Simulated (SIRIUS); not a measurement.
# A series of single points on SnS

System: SnS (Fm-3m, 2 atoms in the cell).
Method: Kohn-Sham DFT of a periodic cell, PBEsol, dojo-sr-pbesol-0.4.1-standard, no spin polarisation (SIRIUS 7.12.0).

The 7 runs differ only in the geometry, by an even scaling of the cell at fixed fractional positions. The structure derives from an entry of the Crystallography Open Database.

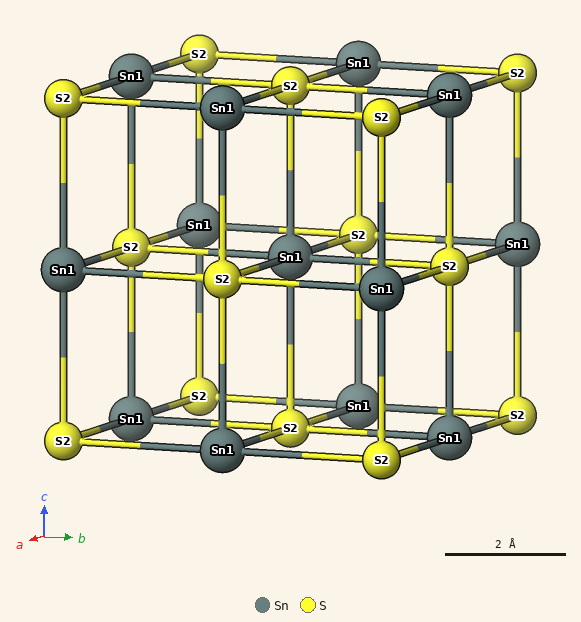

Figure 1. The structure of run 4 (ball-and-stick view of the cell 4 times as large as that of the calculation, set on its symmetry axes, seen slightly off an axis; atoms are numbered from 1 in the order of the input). An atom can appear more than once, as a periodic image.

**Input of run 4**
```
{
  "control": {
    "processing_unit": "cpu",
    "verbosity": 2,
    "num_bands_to_print": 17,
    "print_forces": true,
    "print_stress": true
  },
  "parameters": {
    "electronic_structure_method": "pseudopotential",
    "xc_functionals": ["XC_GGA_X_PBE_SOL", "XC_GGA_C_PBE_SOL"],
    "gk_cutoff": 8.5,
    "pw_cutoff": 17.0,
    "ngridk": [8, 8, 8],
    "shiftk": [0, 0, 0],
    "smearing": "fermi_dirac",
    "smearing_width": 0.0018374661,
    "num_bands": 17,
    "num_mag_dims": 0,
    "num_dft_iter": 100,
    "energy_tol": 1e-08,
    "density_tol": 1e-06
  },
  "iterative_solver": {
    "type": "davidson",
    "min_tolerance": 1e-10
  },
  "mixer": {
    "type": "anderson",
    "beta": 0.7,
    "max_history": 8
  },
  "settings": {
    "tol_ne": 1e-10,
    "pseudo_grid_cutoff": 6.5
  },
  "unit_cell": {
    "lattice_vectors": [
      [0.0, 5.480205761415, 5.480205761415],
      [5.480205761415, 0.0, 5.480205761415],
      [5.480205761415, 5.480205761415, 0.0]
    ],
    "atom_coordinate_units": "lattice",
    "atom_types": ["Sn", "S"],
    "atom_files": {
      "Sn": "Sn.json",
      "S": "S.json"
    },
    "atoms": {
      "Sn": [
        [0.5, 0.5, 0.5]
      ],
      "S": [
        [0.0, 0.0, 0.0]
      ]
    }
  }
}
```

Command:
```bash
upf_to_json Sn.upf
upf_to_json S.upf
OMP_NUM_THREADS=1 sirius.scf --input=sirius.json --output=out.json --task=0
```

Run 6 differs from it as follows:
```diff
-      [0.0, 5.480205761415, 5.480205761415],
-      [5.480205761415, 0.0, 5.480205761415],
-      [5.480205761415, 5.480205761415, 0.0]
+      [0.0, 5.552322002087, 5.552322002087],
+      [5.552322002087, 0.0, 5.552322002087],
+      [5.552322002087, 5.552322002087, 0.0]
```

**Results, with one run withheld**

```tsv
run	volume per atom (Å³)	free energy per atom, from the lowest run given (meV)	pressure (GPa)	gap on the mesh (eV)
1	22.926	4.21	2.07	0.73
2	23.413	0.07	0.66	0.71
3	23.901	0.00	−0.61	0.68
4	24.389	3.60	−1.75	0.66
5	24.877	10.50	−2.78	0.62
6	25.365	?	?	?
7	25.852	32.93	−4.54	0.44
```

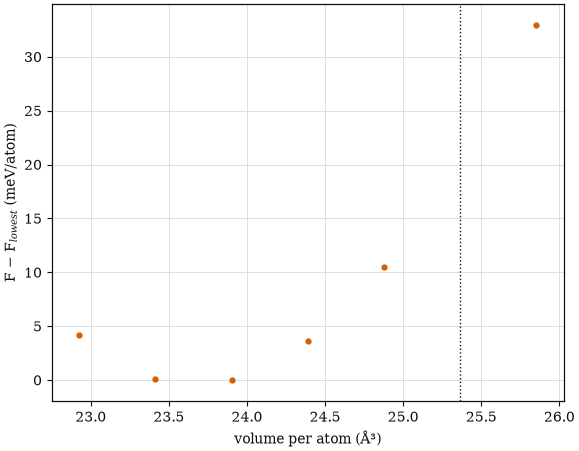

Figure 2. Free energy per atom of the runs given; the dotted line marks run 6.

What should run 6 give?

A cubic polynomial in V^(−2/3) (the Birch–Murnaghan form), fitted to the 6 runs given, misses them by under 0.01 meV per atom. With x = V^(−2/3) − 0.11954 Å⁻², it reads F = 1.7535 − 2469.7 x + 6.9228e+05 x² + 2.3658e+05 x³ (meV per atom). At run 6 it gives 20.39 meV per atom, and the run itself gives 20.37. The slope of the fit gives a pressure −dF/dV of −3.70 GPa there, and the run prints −3.71 GPa. The fit has its minimum at 23.664 Å³ per atom, where V d²F/dV² gives 61.4 GPa: the bulk modulus at this level, since symmetry fixes the shape and the positions. The gap on the mesh goes, without turning, from 0.73 eV in run 1 to 0.44 eV in run 7; run 6 has 0.53 eV. These are gaps of this functional on this mesh, which can miss the band edges; they aren't the measured gap.

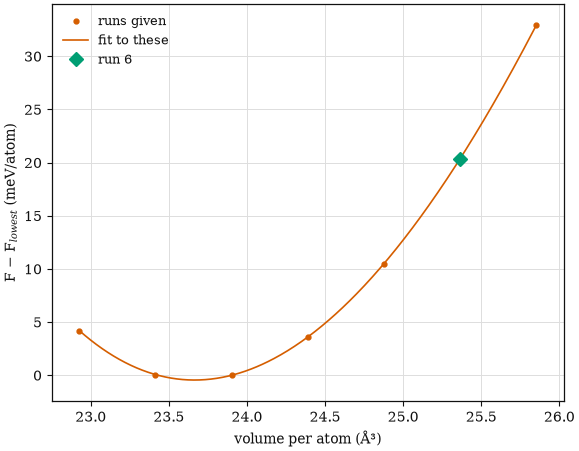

Figure 3. The fit and the withheld run.

**Some lines of the output (run 6)**
```
[...]
[find] Total energy                   :     -89.67849865 (Ha),    -179.35699730 (Ry)
[find] Free energy (E-TS)             :     -89.67850133 (Ha),    -179.35700266 (Ry)
[find] band gap (eV)                  :       0.52643922
[find] Efermi                         :       0.30725295
[find] band gap (eV)                  :       0.52644226
[find] Efermi                         :       0.30725310
[find] band gap (eV)                  :       0.52648378
[find] Efermi                         :       0.30725348
[find] band gap (eV)                  :       0.52644024
[find] Efermi                         :       0.30725259
[find] band gap (eV)                  :       0.52644516
[find] Efermi                         :       0.30725265
[find] band gap (eV)                  :       0.52644954
[find] Efermi                         :       0.30725271
```

Run times: 7 timed runs behind this (PBEsol single point; inputs of 2 atoms) needed 24 to 28 s of wall time each (median 25 s), on one thread of Intel Xeon 6975P-C (Granite Rapids). The hosts were shared with other jobs.
